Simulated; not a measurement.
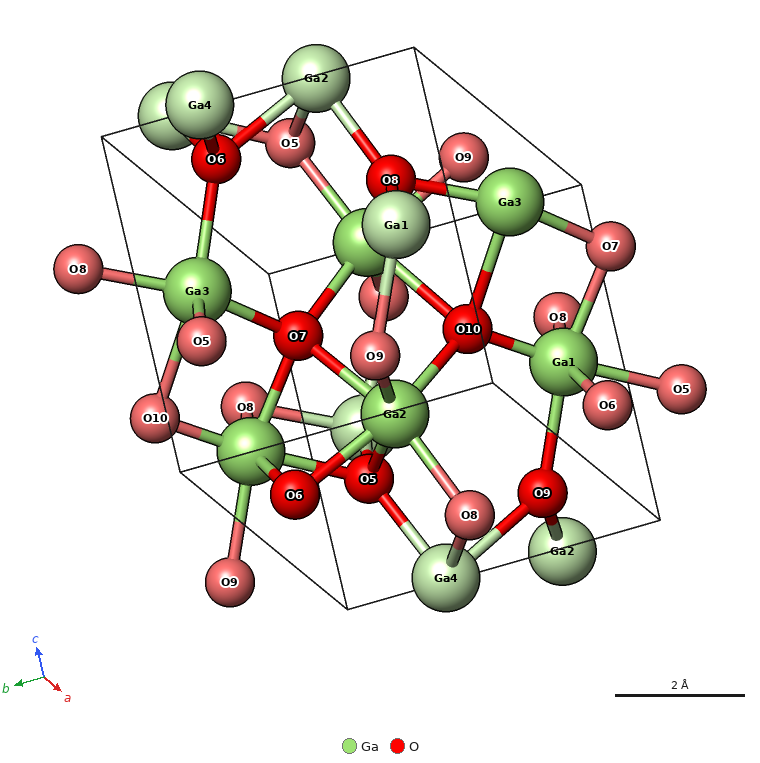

**Figure 1.** The structure (ball-and-stick view of the cell of the calculation, set on other vectors, seen at an oblique angle; neighbours outside the cell are drawn fainter; atoms are numbered from 1 in the order of the input). An atom can appear more than once, as a periodic image.

## Ga2O3: a changed input and its effect

System: Ga2O3 (P1, 10 atoms in the cell).
Method of run 1: Kohn-Sham DFT of a periodic cell, PBE, built-in PAW, no spin polarisation.

The structure derives from an entry of the Crystallography Open Database. Text and figures count atoms from 1; the logs count them from 0 in places.

### Input file, run 1
```yaml
crystal:
  lattice:
    - [2.58793443, 1.46547069, 4.365175]
    - [-2.35918559, 1.54185987, 4.21336773]
    - [0.1805294, -3.3803639, 4.40909768]
  atoms:
    - { symbol: Ga, position: [0.32497161, 0.37031145, 0.35198282] }
    - { symbol: Ga, position: [0.14725398, 0.14440322, 0.1397379] }
    - { symbol: Ga, position: [0.64084405, 0.65813649, 0.6333663] }
    - { symbol: Ga, position: [0.84656126, 0.8593385, 0.85637709] }
    - { symbol: O, position: [0.55723111, 0.95958374, 0.24781688] }
    - { symbol: O, position: [0.24925324, 0.55421211, 0.94762607] }
    - { symbol: O, position: [0.95847097, 0.24754537, 0.54997002] }
    - { symbol: O, position: [0.44956687, 0.04089686, 0.75390591] }
    - { symbol: O, position: [0.74628567, 0.43622555, 0.08054474] }
    - { symbol: O, position: [0.07956124, 0.72934671, 0.43867228] }
hamiltonian:
  xc: pbe
  pseudopotentials: { kind: paw }
kpoints:
  mp_grid: { grid: [9, 9, 8] }
scf:
  occupations: { method: fermi_dirac, width: 0.05 }
output:
  forces: true
  stress: true
  eigenvalues: true
  write_density: true
  write_potential: true
  elf: true
  volumetric_format: npy
```

Launched with:
```bash
dft run input.yaml --threads 4 --pin off --max-ram 11264MiB --backend cpu --events-out ev --progress --plain --runs-dir out
```

Hardware: 4 threads of Arm Neoverse V1, 24 GiB of memory available, shared host.

### Output, shortened to warnings, some set-up lines, iterations and results (run 1)
```
Basis set: ecut = 420 eV, 2045 PW (Γ), exchange–correlation on 72×72×80 points (8 copies of the dense FFT grid, shifted against one another)
Symmetry: 1 space group operations
k-points: 325 of 648 (time reversal used)
Initial density: superposition of atomic densities (neutral atoms: chi_scale 0, normalization atom), corrected by the library's trained network
[...]
SCF iter   1: F=—  HF=-18537.894745 eV  |F-HF|=—  |Δ(HF+E_count)|=         —  Δρ=1.71e-3  dr2=1.80e-3  ethr=1.77e-3  ⟨swp⟩=6.0  Hψ=63135  notcnv=0  defer=174
SCF iter   2: F=—  HF=-18537.895038 eV  |F-HF|=—  |Δ(HF+E_count)|=   2.93e-4  Δρ=9.18e-4  dr2=4.90e-4  ethr=2.04e-6  ⟨swp⟩=2.0  Hψ=34775  notcnv=0  defer=806
SCF iter   3: F=—  HF=-18537.895434 eV  |F-HF|=—  |Δ(HF+E_count)|=   3.96e-4  Δρ=4.01e-4  dr2=1.61e-4  ethr=5.56e-7  ⟨swp⟩=2.0  Hψ=24935  notcnv=0  defer=806
SCF iter   4: F=—  HF=-18537.895453 eV  |F-HF|=—  |Δ(HF+E_count)|=   1.97e-5  Δρ=9.74e-5  dr2=8.12e-6  ethr=1.83e-7  ⟨swp⟩=2.0  Hψ=22318  notcnv=0  defer=806
SCF iter   5: F=—  HF=-18537.895461 eV  |F-HF|=—  |Δ(HF+E_count)|=   7.49e-6  Δρ=5.16e-5  dr2=2.51e-6  ethr=9.23e-9  ⟨swp⟩=2.0  Hψ=30397  notcnv=0  defer=806
SCF iter   6: F=—  HF=-18537.895462 eV  |F-HF|=—  |Δ(HF+E_count)|=   7.25e-7  Δρ=1.50e-5  dr2=2.45e-7  ethr=2.86e-9  ⟨swp⟩=2.4  Hψ=26787  notcnv=0  defer=806
SCF iter   7: F=-18537.895462 eV  HF=-18537.895462 eV  |F-HF|=7.42e-9  |Δ(HF+E_count)|=   9.33e-8  Δρ=7.91e-6  dr2=5.99e-8  ethr=1.14e-10  ⟨swp⟩=13.1  Hψ=121098  notcnv=0
SCF 1 converged in 7 iterations: F = -18537.895462 eV  dr2 = 5.99e-8
SCF converged after 7 iterations
Free energy (F): -18537.895462 eV
Harris-Foulkes:  -18537.895462 eV  (|F-HF|=7.42e-9)
Internal energy: -18537.895462 eV  (E = F + TS)
E sigma→0 (E₀):  -18537.895462 eV
Entropy (-TS):   -0.000000 eV (-0.000 meV/atom)
Fermi energy:    9.314167 eV
--- Per-component energies (eV) ---
  E_band       = -87.647839
  E_kinetic    = 1513.020365
  E_local      = -8874.316243  (includes V_loc(G=0)·N_el)
  E_nonlocal   = 2020.061838
  E_hartree    = 3982.679878
  E_xc         = -710.541973
  E_vxc        = -787.688735  (∫ρ·V_xc dr)
  E_paw        = -8941.921750  (= ΣΔE_a)
  E_vpaw       = -1924.089656  (= ΣTr[D̂ρ^β])
  E_aug_tail   = 0.014151  (compensation charges beyond the density's cutoff)
  E_ewald      = -7526.891728
  E_smearing   = -0.000000  (= −TS)
  E_closure    = 0.000000  (closes the sum)
  Σ components = -18537.895462   (vs F -18537.895462, Δ=0.00e0)
--- Forces (eV/Å), atoms counted from 1 ---
  atom   1  Ga     4.59394443     1.46757962    -0.45565138
  atom   2  Ga    -0.08592596    -0.42529220    -0.80519455
  atom   3  Ga    -0.14590378    -0.57314104    -1.04007521
  atom   4  Ga     0.57751463    -0.12008563     0.59679917
  atom   5  O      0.04226205    -0.14661176    -0.49110291
  atom   6  O     -0.38873254     0.47358905    -0.28524715
  atom   7  O     -0.61239679    -1.00479004    -0.61922955
  atom   8  O      0.21034772    -0.05680403     0.72618745
  atom   9  O      0.12506595     0.72057269    -0.06841076
  atom  10  O     -4.31623598    -0.33502522     2.44194976
  max |Σ_I F_I| component: 6.03e-5 eV/Å
--- Stress (GPa, compression-positive) ---
        6.028089       3.135620      -9.234217
        3.135621     -21.093630       3.288534
       -9.234219       3.288534      13.289061
  P = ⅓ Tr σ = -0.5922 GPa (-5.922 kbar)
```

For run 2 the input was changed thus:
```diff
-  mp_grid: { grid: [9, 9, 8] }
+  mp_grid: { grid: [7, 7, 6] }
+basis:
+  ecutwfc: "350 eV"
-  write_density: true
-  write_potential: true
-  elf: true
-  volumetric_format: npy
```

How does run 2 compare with run 1?

The free energy of run 2 is 57.7 meV per atom higher, the joint effect of these numerical settings, which can't be told apart here. The largest force goes from 4.970 to 5.038 eV/Å. The number of SCF iterations is the same. The irreducible k-points go from 325 to 148. The plane waves at Γ go from 2045 to 1551. On the same kind of shared host run 2 took about 0.25 times as long.

### Output, shortened to warnings, some set-up lines, iterations and results (run 2)
```
Warning: basis.ecutwfc = 350 eV is below the records' recommended 420 eV, and the density's cutoff is lower with it unless basis.ecutrho_ratio is high enough to keep the records' density cutoff: compare with a run at a higher cutoff
Basis set: ecut = 350 eV, 1551 PW (Γ), exchange–correlation on 72×64×72 points (8 copies of the dense FFT grid, shifted against one another)
Symmetry: 1 space group operations
k-points: 148 of 294 (time reversal used)
Initial density: superposition of atomic densities (neutral atoms: chi_scale 0, normalization atom), corrected by the library's trained network
[...]
SCF iter   1: F=—  HF=-18537.312885 eV  |F-HF|=—  |Δ(HF+E_count)|=         —  Δρ=5.96e-3  dr2=7.63e-3  ethr=1.77e-3  ⟨swp⟩=6.1  Hψ=28333  notcnv=0  defer=110
SCF iter   2: F=—  HF=-18537.316285 eV  |F-HF|=—  |Δ(HF+E_count)|=   3.40e-3  Δρ=2.75e-3  dr2=1.82e-3  ethr=8.67e-6  ⟨swp⟩=2.0  Hψ=15839  notcnv=0  defer=420
SCF iter   3: F=—  HF=-18537.318262 eV  |F-HF|=—  |Δ(HF+E_count)|=   1.98e-3  Δρ=1.00e-3  dr2=2.63e-4  ethr=2.07e-6  ⟨swp⟩=2.5  Hψ=11825  notcnv=0  defer=140
SCF iter   4: F=—  HF=-18537.318569 eV  |F-HF|=—  |Δ(HF+E_count)|=   3.07e-4  Δρ=2.22e-4  dr2=3.71e-5  ethr=2.99e-7  ⟨swp⟩=2.0  Hψ=13708  notcnv=0  defer=140
SCF iter   5: F=—  HF=-18537.318572 eV  |F-HF|=—  |Δ(HF+E_count)|=   2.58e-6  Δρ=6.31e-5  dr2=4.98e-6  ethr=4.22e-8  ⟨swp⟩=2.1  Hψ=13482  notcnv=0  defer=140
SCF iter   6: F=—  HF=-18537.318575 eV  |F-HF|=—  |Δ(HF+E_count)|=   3.19e-6  Δρ=2.73e-5  dr2=7.49e-7  ethr=5.65e-9  ⟨swp⟩=2.0  Hψ=10017  notcnv=0  defer=140
SCF iter   7: F=-18537.318575 eV  HF=-18537.318575 eV  |F-HF|=8.39e-9  |Δ(HF+E_count)|=   2.58e-9  Δρ=8.65e-6  dr2=8.21e-8  ethr=1.14e-10  ⟨swp⟩=7.6  Hψ=37080  notcnv=0
SCF 1 converged in 7 iterations: F = -18537.318575 eV  dr2 = 8.21e-8
SCF converged after 7 iterations
Free energy (F): -18537.318575 eV
Harris-Foulkes:  -18537.318575 eV  (|F-HF|=8.39e-9)
Internal energy: -18537.318575 eV  (E = F + TS)
E sigma→0 (E₀):  -18537.318575 eV
Entropy (-TS):   -0.000000 eV (-0.000 meV/atom)
Fermi energy:    9.289563 eV
--- Per-component energies (eV) ---
  E_band       = -88.296533
  E_kinetic    = 1519.195451
  E_local      = -8873.930840  (includes V_loc(G=0)·N_el)
  E_nonlocal   = 2014.756227
  E_hartree    = 3982.136591
  E_xc         = -712.208347
  E_vxc        = -789.835195  (∫ρ·V_xc dr)
  E_paw        = -8940.402544  (= ΣΔE_a)
  E_vpaw       = -1922.773863  (= ΣTr[D̂ρ^β])
  E_aug_tail   = 0.026614  (compensation charges beyond the density's cutoff)
  E_ewald      = -7526.891728
  E_smearing   = -0.000000  (= −TS)
  E_closure    = -0.000000  (closes the sum)
  Σ components = -18537.318575   (vs F -18537.318575, Δ=0.00e0)
--- Forces (eV/Å), atoms counted from 1 ---
  atom   1  Ga     4.66342821     1.47574769    -0.50625522
  atom   2  Ga    -0.08409444    -0.40674789    -0.81877311
  atom   3  Ga    -0.15438495    -0.57726745    -1.05133645
  atom   4  Ga     0.56739700    -0.13559744     0.61555499
  atom   5  O      0.04008277    -0.14881106    -0.48242333
  atom   6  O     -0.40109375     0.48568537    -0.30828756
  atom   7  O     -0.61830540    -0.99828779    -0.59445505
  atom   8  O      0.21679507    -0.07743891     0.74229662
  atom   9  O      0.14656068     0.71859248    -0.06937003
  atom  10  O     -4.37650231    -0.33587800     2.47308802
  max |Σ_I F_I| component: 1.17e-4 eV/Å
--- Stress (GPa, compression-positive) ---
        5.941367       3.131369      -9.262797
        3.131369     -21.160635       3.184505
       -9.262799       3.184505      13.397732
  P = ⅓ Tr σ = -0.6072 GPa (-6.072 kbar)
```

### The two runs side by side

| quantity | run 1 | run 2 |
| --- | --- | --- |
| outcome | converged | converged |
| free energy per atom (eV) | −1853.7895 | −1853.7319 |
| gap on the mesh (eV) | 1.45 | 1.43 |
| pressure (GPa) | −0.59 | −0.61 |
| largest force (eV/Å) | 4.970 | 5.038 |
| SCF iterations | 7 | 7 |
| irreducible k-points | 325 | 148 |
| plane waves at Γ | 2045 | 1551 |
| wall time (shared host) | 71 s | 18 s |

For run 2: Warnings: the cutoff is below the recommended one.
